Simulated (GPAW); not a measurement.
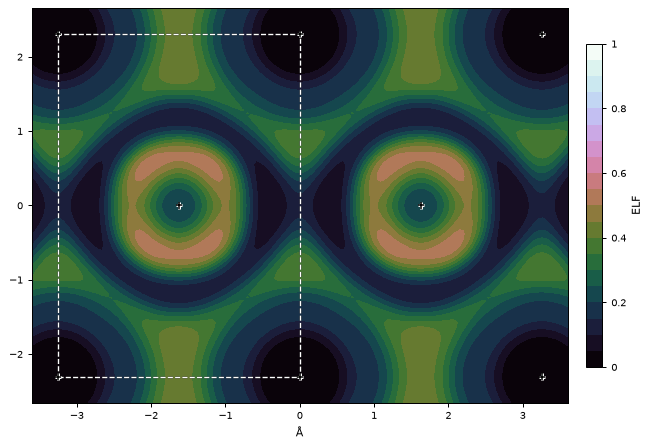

The ELF on a plane through atoms (crosses mark nuclei in the plane).

The calculation used GPAW 26.7.0, Kohn-Sham DFT of a periodic cell, PBEsol, PAW data sets made by gpaw-setup for the functional.

Candidates:
A. InAs, a = 6.04 Å, b = 6.04 Å, c = 6.04 Å, α = 90.00°, β = 90.00°, γ = 90.00°. Space group F-43m.
B. GeSe, a = 5.62 Å, b = 5.62 Å, c = 5.62 Å, α = 90.00°, β = 90.00°, γ = 90.00°. Space group Fm-3m; a structure from a database of computed crystals, not necessarily the ambient phase; computed pressure about −2 GPa in this cell.
C. ScCu, a = 3.26 Å, b = 3.26 Å, c = 3.26 Å, α = 90.00°, β = 90.00°, γ = 90.00°. Space group Pm-3m; computed pressure about −4 GPa in this cell.

Question: Which candidate gave the map?

Answer: Candidate C: ScCu on the (011̄) plane of the conventional cell, which holds Cu and Sc. Sc–Cu (2.82 Å): the ELF is about 0.25 at the midpoint: no localised pair shows between them.

Wall time of the runs with 2 atoms in the input: PBEsol single point (2 runs), 11 to 13 s each; PBEsol band structure, 39 s. They ran on one thread of various AMD EPYC, Arm Neoverse and Intel Xeon processors. The times give a sense of scale, and aren't a controlled comparison. The hosts were shared, so the times are rough.
